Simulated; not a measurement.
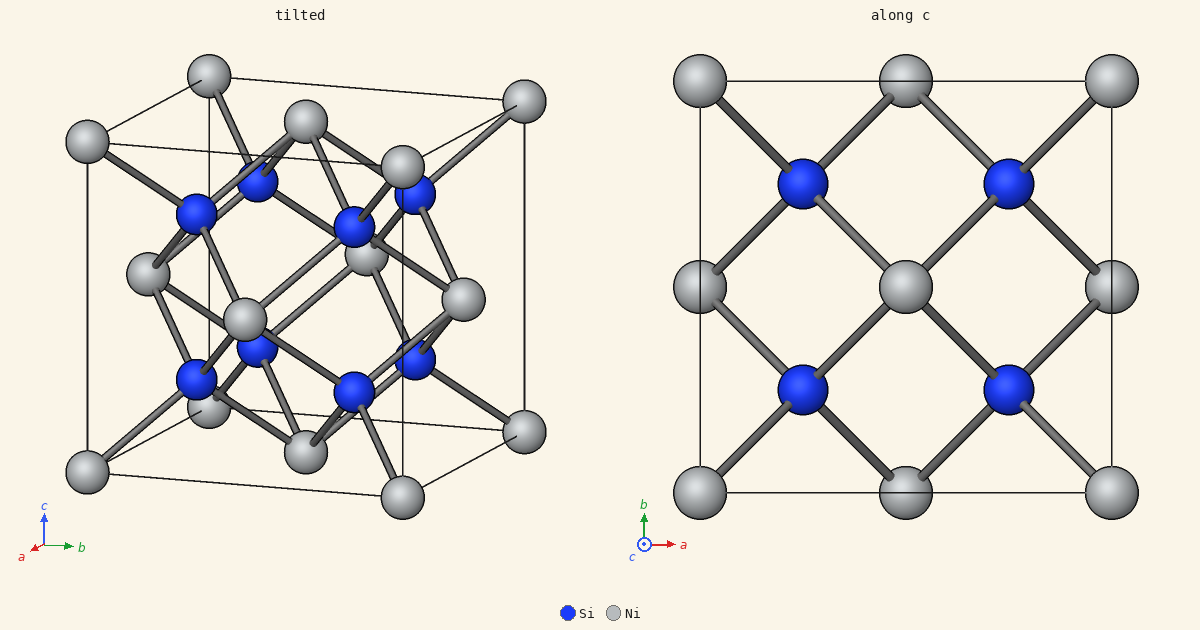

The crystal in a ball-and-stick representation, seen slightly off an axis and along the c axis. The conventional unit cell is outlined; an atom on or near a face, edge or corner is repeated at each equivalent position.

Si₂Ni, fluorite (CaF₂ type), space group Fm-3m (No. 225), a = 5.443 Å, b = 5.443 Å, c = 5.443 Å, α = 90.00°, β = 90.00°, γ = 90.00°. The structure comes from a structure as deposited in the Crystallography Open Database. Earlier steps of the study, as a rule a relaxation of our own, may have changed the cell and positions, so they can lie some per cent off the listed ones. It went into a calculation with the program.

This one geometry was computed with an electronic-structure code (DFT, plane waves, PAW) at five levels of theory: PBE, r2SCAN, LDA, PBEsol and PBE with spin-orbit coupling.

> Which level gives the highest pressure at this volume, and what does that say about its equilibrium volume?

Highest: PBE (0.0 GPa) and PBE with spin-orbit coupling (0.0 GPa), which points to the largest equilibrium volume. Lowest, with the smallest volume: LDA (-7.8 GPa). Levels within 0.5 GPa of each other can't be told apart.

> How does the band gap change with the level of theory?

All levels give a metal.

> Collect the results in a table.

| level | cutoff (eV) | k-mesh of the run's cell | gap (eV) | pressure (GPa) | absolute moment (μB/atom) |
| --- | --- | --- | --- | --- | --- |
| PBE | 420 | 12×12×12 | metal | 0.0 | 0.00 |
| r2SCAN | 500 | 12×12×12 | metal | -5.1 | 0.00 |
| LDA | 420 | 12×12×12 | metal | -7.8 | 0.00 |
| PBEsol | 420 | 12×12×12 | metal | -4.6 | 0.00 |
| PBE with spin-orbit coupling | 420 | 12×12×12 | metal | 0.0 | 0.00 |

Gaps are taken on the k-mesh or band path of each run.

Time and hardware: 5 timed runs behind this (inputs of 3 atoms) took 1.7 to 32 s of wall time each (median 6.4 s), on 4 threads of Arm Neoverse V2. Among them: LDA single point, 1.7 s; PBEsol single point, 1.8 s; r2SCAN single point, 6.4 s; PBE single point with spin-orbit coupling, 32 s. Launch command: `dft run input.yaml --threads 4 --pin off --max-ram 7168MiB --backend cpu --events-out ev --progress --plain --runs-dir out`. This isn't a like-for-like benchmark. The hosts were shared, so the times are rough. The program was a development build.
